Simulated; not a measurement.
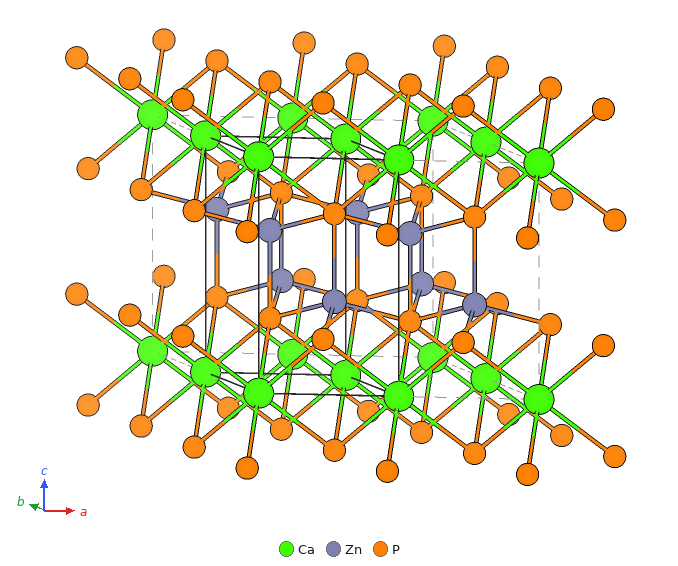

Crystal structure, ball-and-stick style, seen slightly off an axis. A block of 2×2×1 cells is shown, with one conventional unit cell in solid outline. A few atoms beyond the faces are included.

Its composition is CaZn2P2. The lattice is primitive hexagonal and the space group P-3m1 (No. 164). In terms of structure types, this is CaAl₂Si₂ type. Atoms per cell: 5 (1 Ca, 2 Zn, 2 P). Around each Ca lie six P in an octahedral arrangement. Zn bonds to four P in a tetrahedral arrangement. Around each P lie four Zn and three Ca. With all bonds counted the structure is a three-dimensional framework. Leaving out the bonds to Ca, what remains is ZnP layers parallel to (001).

Origin of the cell: a structure as deposited in the Crystallography Open Database. Earlier steps of the study may have refined or changed the cell and positions. The program was used for an electronic-structure calculation on it.

Time and hardware: the PBE single point behind this (5 atoms in its input) took 3.2 min (wall time) on one thread of Intel Xeon at 2.5 GHz (Skylake/Cascade Lake), with a peak memory of 0.65 GiB. The host was shared, so the time is rough. The program was a development build.
